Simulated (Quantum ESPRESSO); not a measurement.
**Geometry relaxation of Ti3Ni (part 2 of 2)**

Ti3Ni (Cmmm, 4 atoms in the cell); Kohn-Sham DFT of a periodic cell, PBEsol, GBRV 1.5 PBEsol, spin-polarised (Quantum ESPRESSO 7.5); cutoff 612.26 eV, 3×3×3 k-mesh, fermi-dirac of 0.05 eV, collinear spins. The structure derives from a Materials Project entry.

Geometry of the input (Å; fractional positions):
```
3.9352  -0.0394  0.0000
-0.0394  3.9352  0.0000
0.0000  0.0000  3.9352
Ni 0.0000  0.0000  0.0000
Ti 0.5000  0.5000  0.0000
Ti 0.5000  -0.0000  0.5000
Ti 0.0000  0.5000  0.5000
```

## The program's output, continued
```
     total magnetization       =     0.12 Bohr mag/cell
     absolute magnetization    =     0.12 Bohr mag/cell

     iteration # 23     ecut=    45.00 Ry     beta= 0.30
     Davidson diagonalization with overlap
     ethr =  1.44E-09,  avg # of iterations =  3.0

     negative rho (up, down):  9.658E-04 1.002E-03

     total energy              =    -700.54685781 Ry
     estimated scf accuracy    <       0.00000018 Ry

     total magnetization       =     0.05 Bohr mag/cell
     absolute magnetization    =     0.05 Bohr mag/cell

     iteration # 24     ecut=    45.00 Ry     beta= 0.30
     Davidson diagonalization with overlap
     ethr =  3.29E-10,  avg # of iterations =  2.0

     negative rho (up, down):  9.863E-04 9.835E-04

     total energy              =    -700.54685170 Ry
     estimated scf accuracy    <       0.00000010 Ry

     total magnetization       =     0.04 Bohr mag/cell
     absolute magnetization    =     0.04 Bohr mag/cell

     iteration # 25     ecut=    45.00 Ry     beta= 0.30
     Davidson diagonalization with overlap
     ethr =  1.87E-10,  avg # of iterations =  3.6

     negative rho (up, down):  9.780E-04 9.917E-04

     total energy              =    -700.54685726 Ry
     estimated scf accuracy    <       0.00000003 Ry

     total magnetization       =    -0.00 Bohr mag/cell
     absolute magnetization    =     0.01 Bohr mag/cell

     iteration # 26     ecut=    45.00 Ry     beta= 0.30
     Davidson diagonalization with overlap
     ethr =  5.83E-11,  avg # of iterations =  3.0

     negative rho (up, down):  9.734E-04 9.966E-04

     total energy              =    -700.54685810 Ry
     estimated scf accuracy    <       0.00000002 Ry

     total magnetization       =     0.01 Bohr mag/cell
     absolute magnetization    =     0.01 Bohr mag/cell

     iteration # 27     ecut=    45.00 Ry     beta= 0.30
     Davidson diagonalization with overlap
     ethr =  4.28E-11,  avg # of iterations =  3.0

     negative rho (up, down):  9.759E-04 9.943E-04

     total energy              =    -700.54685852 Ry
     estimated scf accuracy    <       0.00000001 Ry

     total magnetization       =     0.02 Bohr mag/cell
     absolute magnetization    =     0.02 Bohr mag/cell

     iteration # 28     ecut=    45.00 Ry     beta= 0.30
     Davidson diagonalization with overlap
     ethr =  2.49E-11,  avg # of iterations =  2.0

     negative rho (up, down):  9.768E-04 9.935E-04

     total energy              =    -700.54685862 Ry
     estimated scf accuracy    <          5.5E-09 Ry

     total magnetization       =     0.02 Bohr mag/cell
     absolute magnetization    =     0.02 Bohr mag/cell

     iteration # 29     ecut=    45.00 Ry     beta= 0.30
     Davidson diagonalization with overlap
     ethr =  1.02E-11,  avg # of iterations =  2.0

     negative rho (up, down):  9.793E-04 9.909E-04

     total energy              =    -700.54685852 Ry
     estimated scf accuracy    <          3.1E-09 Ry

     total magnetization       =     0.02 Bohr mag/cell
     absolute magnetization    =     0.02 Bohr mag/cell

     iteration # 30     ecut=    45.00 Ry     beta= 0.30
     Davidson diagonalization with overlap
     ethr =  5.67E-12,  avg # of iterations =  3.3

     negative rho (up, down):  9.805E-04 9.893E-04

     total energy              =    -700.54685863 Ry
     estimated scf accuracy    <          1.9E-09 Ry

     total magnetization       =     0.01 Bohr mag/cell
     absolute magnetization    =     0.01 Bohr mag/cell

     iteration # 31     ecut=    45.00 Ry     beta= 0.30
     Davidson diagonalization with overlap
     ethr =  3.43E-12,  avg # of iterations =  3.0

     negative rho (up, down):  9.807E-04 9.892E-04

     Magnetic moment per site  (integrated on atomic sphere of radius R)
     atom   1 (R=0.289)  charge= 17.2441  magn=  0.0012
     atom   2 (R=0.289)  charge= 10.3413  magn=  0.0023
     atom   3 (R=0.289)  charge= 10.3414  magn=  0.0018
     atom   4 (R=0.289)  charge= 10.3414  magn=  0.0018

     End of self-consistent calculation

 ------ SPIN UP ------------

          k = 0.0000 0.0000 0.0000 (  2095 PWs)   bands (ev):

   -88.4829 -49.0091 -49.0076 -49.0065 -42.0328 -41.8269 -41.8247 -18.6465
   -18.6327 -18.6169 -18.2317 -18.2203 -18.2078 -17.9789 -17.9647 -17.9432
     7.7077  11.0732  11.2487  11.2511  11.8340  11.8392  11.8474  13.9770
    14.0460  14.1180  14.8184  14.8199  16.9170  16.9719  17.0292  17.3193
    17.3337  17.3543  17.7314  17.7351  18.3812  18.7557  18.7586  18.7697

          k = 0.0000 0.0000 0.3333 (  2082 PWs)   bands (ev):

   -88.4829 -49.0091 -49.0076 -49.0068 -41.9886 -41.8707 -41.8241 -18.5635
   -18.5261 -18.4870 -18.2592 -18.2591 -18.2326 -18.1450 -18.0395 -17.9879
     8.9098  11.1035  11.7490  11.9538  12.1628  12.2582  12.2858  13.5519
    13.7499  13.9392  14.0429  15.2145  15.3181  15.3875  15.8737  16.6651
    16.7315  16.9321  17.0466  17.3365  17.8034  18.7639  21.1345  21.1399

          k = 0.0033 0.3334 0.0000 (  2077 PWs)   bands (ev):

   -88.4829 -49.0093 -49.0077 -49.0065 -41.9889 -41.8688 -41.8258 -18.5462
   -18.5456 -18.4854 -18.2593 -18.2591 -18.2296 -18.1418 -18.0177 -18.0156
     8.9103  11.1038  11.7511  11.9512  12.1650  12.2718  12.2726  13.5511
    13.7464  13.9919  13.9921  15.2135  15.3532  15.3546  15.8782  16.6668
    16.7308  16.9898  16.9902  17.3368  17.7974  18.7593  21.1346  21.1372

          k = 0.0033 0.3334 0.3333 (  2097 PWs)   bands (ev):

   -88.4829 -49.0093 -49.0077 -49.0068 -41.9523 -41.8772 -41.8527 -18.5990
   -18.4661 -18.4445 -18.3502 -18.2687 -18.2386 -18.1120 -18.0821 -17.9739
     9.9350  11.8125  11.9476  12.3212  12.3546  12.3648  12.4572  13.2866
    13.3641  13.5652  14.2569  14.4352  14.6807  14.9625  16.1532  16.3176
    16.4434  16.8516  17.1011  17.3885  17.6719  18.0141  19.5567  21.0240

          k = 0.3367 0.3367 0.0000 (  2097 PWs)   bands (ev):

   -88.4829 -49.0094 -49.0079 -49.0064 -41.9493 -41.8817 -41.8513 -18.5829
   -18.4672 -18.4443 -18.3447 -18.2730 -18.2480 -18.1104 -18.0769 -17.9886
     9.9756  11.7810  11.9220  12.3440  12.3741  12.3777  12.4577  13.3064
    13.3368  13.5681  14.2577  14.4917  14.6402  14.9249  16.2165  16.3377
    16.3729  16.8268  17.0725  17.3978  17.6839  17.9595  19.4508  21.2072

          k = 0.3367 0.3367 0.3333 (  2114 PWs)   bands (ev):

   -88.4829 -49.0093 -49.0078 -49.0067 -41.9246 -41.8812 -41.8749 -18.7359
   -18.5108 -18.5027 -18.4992 -18.1369 -18.1228 -18.0566 -17.9987 -17.9853
    10.4935  11.6105  11.7723  11.7787  12.6125  12.6127  12.8914  13.6857
    13.7671  13.8462  14.4410  14.5104  14.6105  15.0032  15.0812  15.7713
    16.9235  16.9836  17.2337  17.2646  18.1899  18.4233  19.0757  19.1453

          k = 0.3300-0.3300 0.0000 (  2100 PWs)   bands (ev):

   -88.4829 -49.0094 -49.0079 -49.0064 -41.9559 -41.8701 -41.8562 -18.6133
   -18.4587 -18.4493 -18.3580 -18.2639 -18.2363 -18.1144 -18.0876 -17.9521
     9.8950  11.8462  11.9705  12.2908  12.3438  12.3490  12.4561  13.2716
    13.3931  13.5553  14.2575  14.3763  14.7242  14.9973  16.0933  16.2927
    16.5079  16.8853  17.1333  17.3744  17.6604  18.0735  19.6670  20.8426

          k = 0.3300-0.3300 0.3333 (  2097 PWs)   bands (ev):

   -88.4829 -49.0093 -49.0078 -49.0067 -41.9320 -41.8790 -41.8696 -18.7501
   -18.5148 -18.5096 -18.4984 -18.1406 -18.1319 -18.0563 -17.9840 -17.9607
    10.4414  11.6173  11.7575  11.7630  12.5998  12.6042  12.8511  13.6599
    13.8115  13.8808  14.4529  14.5342  14.5571  14.9752  15.0513  15.8520
    16.9723  17.0411  17.2633  17.2999  18.1957  18.4997  19.0532  19.1277

 ------ SPIN DOWN ----------

          k = 0.0000 0.0000 0.0000 (  2095 PWs)   bands (ev):

   -88.4814 -49.0078 -49.0061 -49.0051 -42.0310 -41.8248 -41.8231 -18.6445
   -18.6308 -18.6153 -18.2297 -18.2187 -18.2061 -17.9771 -17.9627 -17.9414
     7.7091  11.0749  11.2502  11.2525  11.8352  11.8405  11.8490  13.9794
    14.0477  14.1199  14.8200  14.8219  16.9182  16.9735  17.0304  17.3204
    17.3350  17.3558  17.7330  17.7365  18.3834  18.7578  18.7611  18.7715

          k = 0.0000 0.0000 0.3333 (  2082 PWs)   bands (ev):

   -88.4814 -49.0078 -49.0060 -49.0054 -41.9869 -41.8686 -41.8225 -18.5616
   -18.5246 -18.4851 -18.2572 -18.2570 -18.2310 -18.1429 -18.0380 -17.9861
     8.9111  11.1050  11.7505  11.9554  12.1640  12.2594  12.2873  13.5531
    13.7518  13.9410  14.0444  15.2166  15.3205  15.3893  15.8755  16.6670
    16.7330  16.9340  17.0483  17.3383  17.8050  18.7657  21.1358  21.1415

          k = 0.0033 0.3334 0.0000 (  2077 PWs)   bands (ev):

   -88.4814 -49.0080 -49.0062 -49.0050 -41.9870 -41.8672 -41.8238 -18.5442
   -18.5436 -18.4836 -18.2576 -18.2574 -18.2277 -18.1400 -18.0157 -18.0137
     8.9117  11.1054  11.7524  11.9529  12.1662  12.2730  12.2740  13.5524
    13.7488  13.9937  13.9937  15.2153  15.3549  15.3565  15.8801  16.6684
    16.7319  16.9918  16.9919  17.3388  17.7992  18.7617  21.1360  21.1386

          k = 0.0033 0.3334 0.3333 (  2097 PWs)   bands (ev):

   -88.4814 -49.0079 -49.0062 -49.0053 -41.9505 -41.8753 -41.8510 -18.5970
   -18.4641 -18.4426 -18.3485 -18.2668 -18.2369 -18.1102 -18.0801 -17.9719
     9.9363  11.8140  11.9490  12.3226  12.3559  12.3661  12.4584  13.2879
    13.3656  13.5669  14.2587  14.4374  14.6830  14.9646  16.1551  16.3195
    16.4451  16.8536  17.1024  17.3901  17.6741  18.0154  19.5588  21.0257

          k = 0.3367 0.3367 0.0000 (  2097 PWs)   bands (ev):

   -88.4814 -49.0081 -49.0063 -49.0050 -41.9474 -41.8801 -41.8493 -18.5813
   -18.4654 -18.4423 -18.3424 -18.2714 -18.2461 -18.1084 -18.0752 -17.9869
     9.9769  11.7824  11.9235  12.3453  12.3756  12.3789  12.4588  13.3079
    13.3383  13.5698  14.2594  14.4933  14.6424  14.9276  16.2181  16.3398
    16.3745  16.8293  17.0736  17.3995  17.6863  17.9611  19.4522  21.2089

          k = 0.3367 0.3367 0.3333 (  2114 PWs)   bands (ev):

   -88.4814 -49.0080 -49.0063 -49.0053 -41.9227 -41.8795 -41.8729 -18.7340
   -18.5087 -18.5009 -18.4975 -18.1350 -18.1209 -18.0548 -17.9970 -17.9833
    10.4947  11.6118  11.7737  11.7803  12.6138  12.6139  12.8926  13.6873
    13.7689  13.8477  14.4430  14.5122  14.6124  15.0055  15.0832  15.7737
    16.9250  16.9853  17.2351  17.2662  18.1915  18.4255  19.0775  19.1471

          k = 0.3300-0.3300 0.0000 (  2100 PWs)   bands (ev):

   -88.4814 -49.0080 -49.0063 -49.0050 -41.9540 -41.8685 -41.8542 -18.6114
   -18.4572 -18.4473 -18.3560 -18.2623 -18.2340 -18.1124 -18.0861 -17.9503
     9.8963  11.8477  11.9720  12.2923  12.3452  12.3501  12.4574  13.2729
    13.3945  13.5574  14.2591  14.3783  14.7260  14.9994  16.0951  16.2953
    16.5096  16.8875  17.1344  17.3759  17.6626  18.0751  19.6688  20.8442

          k = 0.3300-0.3300 0.3333 (  2097 PWs)   bands (ev):

   -88.4814 -49.0080 -49.0063 -49.0053 -41.9302 -41.8769 -41.8680 -18.7481
   -18.5131 -18.5078 -18.4966 -18.1391 -18.1298 -18.0545 -17.9819 -17.9589
    10.4425  11.6189  11.7589  11.7645  12.6011  12.6054  12.8525  13.6615
    13.8132  13.8823  14.4547  14.5363  14.5587  14.9775  15.0534  15.8542
    16.9739  17.0426  17.2649  17.3013  18.1974  18.5019  19.0551  19.1295

     the Fermi energy is    14.4208 ev

!    total energy              =    -700.54685868 Ry
     estimated scf accuracy    <          5.9E-10 Ry
     smearing contrib. (-TS)   =      -0.00529991 Ry
     internal energy E=F+TS    =    -700.54155877 Ry

     The total energy is F=E-TS. E is the sum of the following terms:
     one-electron contribution =    -353.81999725 Ry
     hartree contribution      =     199.71770959 Ry
     xc contribution           =     -88.79562118 Ry
     ewald contribution        =    -457.64364993 Ry

     total magnetization       =     0.01 Bohr mag/cell
     absolute magnetization    =     0.01 Bohr mag/cell

     convergence has been achieved in  31 iterations

     negative rho (up, down):  9.807E-04 9.892E-04

     Forces acting on atoms (cartesian axes, Ry/au):

     atom    1 type  1   force =     0.00000000    0.00000000    0.00000000
     atom    2 type  2   force =     0.00000000    0.00000000    0.00000000
     atom    3 type  2   force =     0.00000000    0.00000000    0.00000000
     atom    4 type  2   force =     0.00000000    0.00000000    0.00000000

     Total force =     0.000000     Total SCF correction =     0.000000

     Computing stress (Cartesian axis) and pressure

     negative rho (up, down):  9.807E-04 9.892E-04
          total   stress  (Ry/bohr**3)                   (kbar)     P=      -46.27
  -0.00030954  -0.00003787   0.00000000          -45.54       -5.57        0.00
  -0.00003787  -0.00030954   0.00000000           -5.57      -45.54        0.00
   0.00000000   0.00000000  -0.00032447            0.00        0.00      -47.73

     BFGS Geometry Optimization
     Energy error            =      0.0E+00 Ry
     Gradient error          =      0.0E+00 Ry/Bohr

     bfgs converged in   1 scf cycles and   0 bfgs steps
     (criteria: energy <  1.0E-05 Ry, force <  4.0E-04 Ry/Bohr)

     End of BFGS Geometry Optimization

     Final energy             =    -700.5468586758 Ry
Begin final coordinates

ATOMIC_POSITIONS (bohr)
Ni               0.0000000000        0.0000000000        0.0000000000
Ti               3.6810194862        3.6810194862        0.0000000000
Ti               3.7182015012       -0.0371820150        3.7182015012
Ti              -0.0371820150        3.7182015012        3.7182015012
End final coordinates

=------------------------------------------------------------------------------=
   JOB DONE.
=------------------------------------------------------------------------------=
```

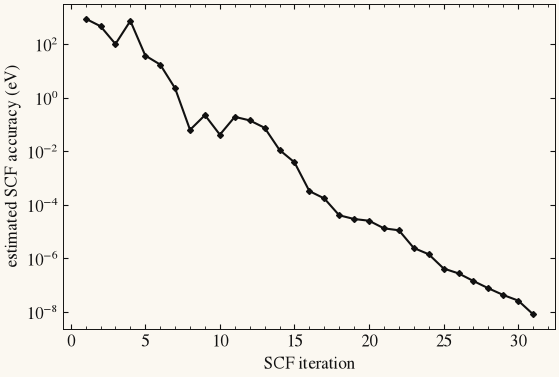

**Figure 1.** Convergence of the self-consistent field: estimated SCF accuracy against the iteration. The field takes 31 iterations in all.

## Key numbers

- outcome: converged
- space group (tolerance 0.01 Å): Cmmm (65)
- electrons treated: 54
- free energy: −9531.4256 eV
- Fermi energy: 14.421 eV
- gap on the k-point mesh: none (metallic)
- net moment of the cell: 0.01 μB
- integrated absolute moment: 0.01 μB
- pressure: −4.63 GPa
- final volume: 60.93 Å³
- largest force (length of the vector): under 0.001 eV/Å
- hardware: 2 threads of Intel Xeon @ 2.70GHz, 189 GiB of memory available, shared host
- wall time: 59 s (CPU time 1.9 min)
- peak memory: 0.32 GiB

Notes on the run: negative rho. Points of doubt noted for this run: coarse mesh. The k-point mesh is coarse for a cell of this size, so the results may not be converged.
